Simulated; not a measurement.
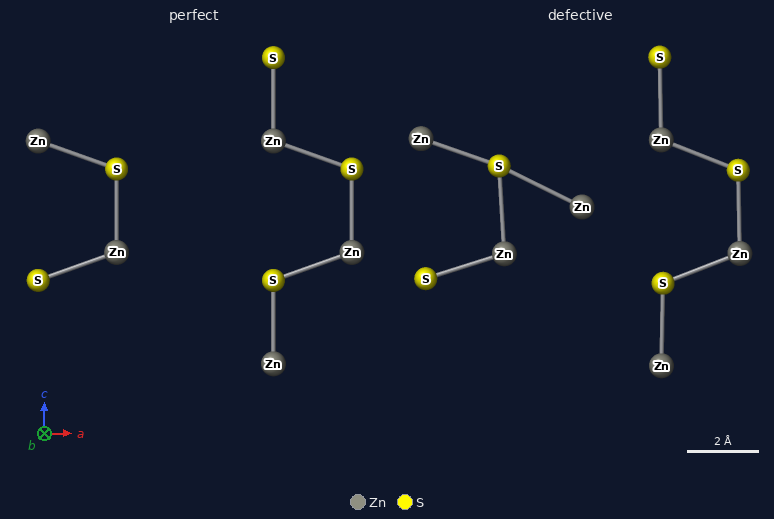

Left: perfect ZnS. Right: the same region with one point defect, after relaxing the atoms in a supercell of 48 sites. Style: ball-and-stick. Shown: the atoms within 5.4 Å of one point, in a slice 3.4 Å thick across the line of sight, along the b axis.

Theory: DFT PBE, scalar-relativistic, plane waves, PAW. Set-up: plane-wave cutoff 420 eV; k-point mesh 2 × 2 × 2; occupations gaussian; smearing width 0.01 eV; mesh shifted by (0.5, 0.5, 0.5); no spin polarisation. The cell is small and the k-mesh coarse, so the numbers are rough. The axes drawn are those of the host's conventional cell.

**What kind of defect was made?**

An extra zinc atom is put between the host's atoms (an interstitial).

The charge state of the cell is 0.

**What does the relaxation do around it?**

The Zn atom starts at a place that has, in the undisturbed host, about 3 Zn at 2.49 Å, 6 S at 2.54 to 2.93 Å around it and ends with 6 Zn at 2.57 to 2.94 Å, 3 S at 2.62 Å. Of the host's atoms, a sulfur atom moves furthest from its site, by 0.15 Å. The Zn atom itself moves about 0.16 Å from where it was put, the exact value depending on how a shift of the host is counted. Relaxing the atoms from the host's sites lowers the energy by 0.46 eV. At a tolerance of 0.02 Å the relaxed supercell has space group R3.

Wall-clock times, where recorded: PBE single point (48 atoms), 40 s; PBE relaxation (49 atoms), 3.3 min. They ran on 4 threads of Arm Neoverse V1. Launch command: `dft run input.yaml --threads 4 --pin off --max-ram 6144MiB --backend cpu --events-out ev --progress --plain --runs-dir out`. This isn't a like-for-like benchmark. The machines were shared, so the times are rough. The program was a development build.
